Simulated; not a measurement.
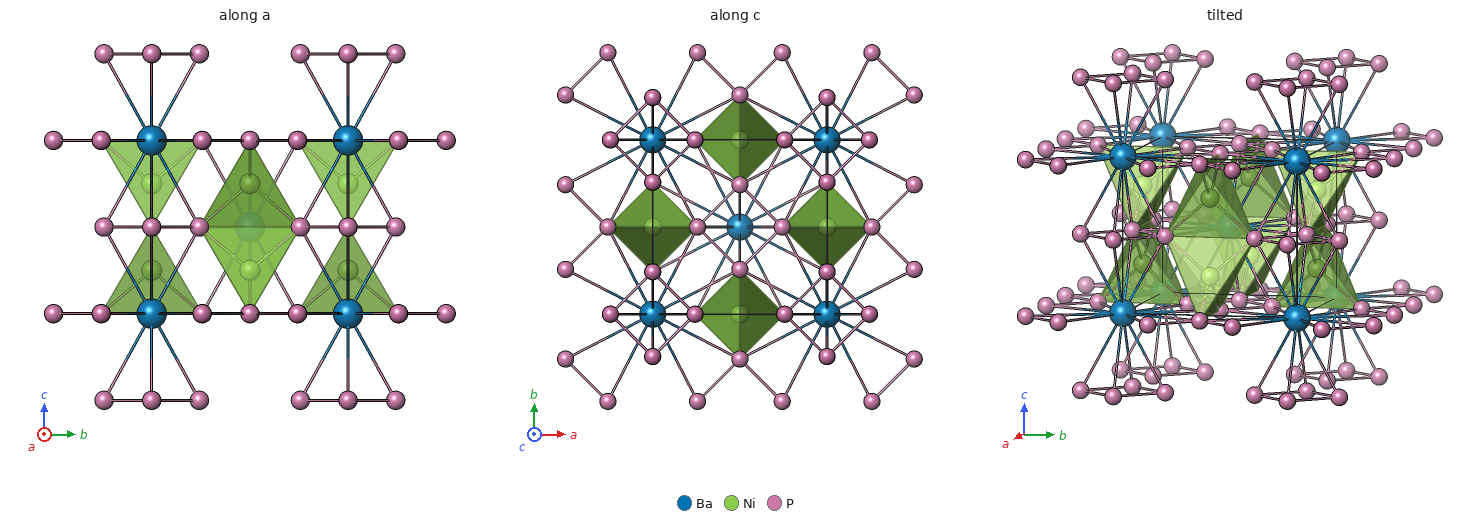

A polyhedral rendering, viewed along the a axis, along the c axis and slightly off an axis. Lines trace the edges of the conventional unit cell. Some atoms of the next cells are drawn as well.

Size of the cell: a = 6.531 Å, b = 6.531 Å, c = 5.765 Å, α = 90.00°, β = 90.00°, γ = 90.00°.

Pairs joined by sticks: Ba–P up to 4.15 Å, Ni–P up to 2.79 Å, P–P up to 2.48 Å (cut-off distances).

The composition is BaNi2P4.

### Which Bravais lattice does it have?

Body-centred tetragonal.

### State the space group and its number.

I4/mmm (No. 139), with Ba on 2a, Ni on 4d and P on 8j.

### What does the coordination shell of Ni look like?

Four P in a distorted tetrahedral arrangement at about 2.2 Å.

### In how many dimensions do the bonds extend?

The bonds build a three-dimensional framework.

### Identify the polyhedra and their connectivity.

The polyhedra are NiP4 tetrahedra; they share edges.

Provenance: a structure listed in the Materials Project. Earlier steps of the study, as a rule a relaxation of our own, may have changed the cell and positions, so they can lie some per cent off the listed ones. It went into a calculation with the program.

Run time: the PBE single point behind this (7 atoms in its input) took 21 s (wall time) on one thread of Arm Neoverse V1, with a peak memory of 0.46 GiB. Command: `dft run input.yaml --threads 1 --pin off --max-ram 2560MiB --backend cpu --events-out ev --progress --plain --runs-dir out`. The host was shared with other jobs. The program was a development build.
